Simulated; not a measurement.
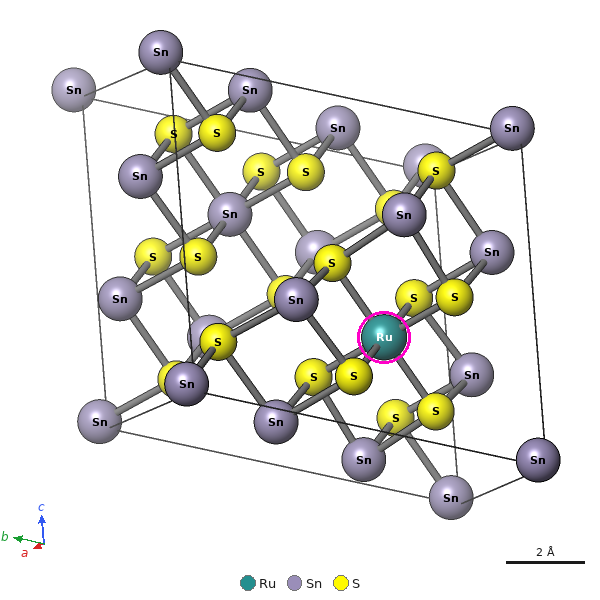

Ball-and-stick model, viewed from a general direction. The supercell is drawn as a box. The host is SnS2, in a cell of 27 sites, and the cell carries a charge of -1. A ring marks the defect's site.

Where does the cell differ from the host, and how?

Ruthenium on a tin site (a substitutional impurity). It is bonded to six S in an octahedral arrangement at about 2.4 Å.

Method used: DFT PBE, scalar-relativistic, plane waves, PAW. It ran with E_cut = 420 eV, k-grid 2×2×2, Gaussian smearing of 0.01 eV, collinear spins.

Is the defect magnetic?

Yes, a net moment of 1.0 μB per cell in this solution.

The atoms were relaxed in the host's cell with DFT PBE, scalar-relativistic, plane waves, PAW.

Run time: the PBE relaxation behind this (27 atoms in its input) needed 2.3 min on 4 threads of Intel Xeon at 2.5 GHz (Skylake/Cascade Lake), with a peak memory of 2.5 GiB. The machine was shared with other jobs. The program was a development build.
